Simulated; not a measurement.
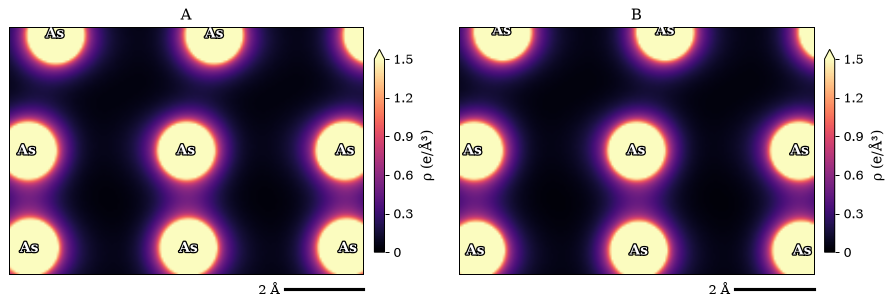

As. The valence charge density (pseudo) of two cells that differ in size, on the (011̄) plane of each (indices in the axes of the calculation cell), at one length scale and on one colour scale; one has 20.9 and the other 22.6 Å³ an atom.

The calculation used an electronic-structure code, DFT, LDA, PAW with the program's default frozen-core files, scalar-relativistic.

The density is the valence pseudo-density of a PAW calculation; it isn't the true density close to the nuclei.

The larger cell:

```yaml
crystal:
  lattice:
    - [1.91662, 1.10656, 3.55414]
    - [-1.91662, 1.10656, 3.55414]
    - [0.00000, -2.21312, 3.55414]
  atoms:
    - { symbol: As, position: [0.22754, 0.22754, 0.22754] }
    - { symbol: As, position: [0.77246, 0.77246, 0.77246] }
```

The smaller cell: a = 4.079 Å, b = 4.079 Å, c = 4.079 Å, α = 54.49°, β = 54.49°, γ = 54.49°.

> Which is the denser cell? Describe the effect of the change.

Panel A is the smaller cell, by 8 % in volume. From the larger cell to the smaller, the shortest As–As contact goes from 2.57 to 2.50 Å, and the density at its midpoint from 0.46 to 0.51 e/Å³; the pressure goes from −5 to 0.1 GPa.

Time and hardware: of two timed runs behind this (inputs of 2 atoms), the shorter needed 14 s of wall time and the longer 16 s, on one thread of Arm Neoverse V1. Launch command: `dft run input.yaml --threads 1 --pin off --max-ram 3072MiB --backend cpu --events-out ev --progress --plain --runs-dir out`. The hosts were shared, and the program was a development build.
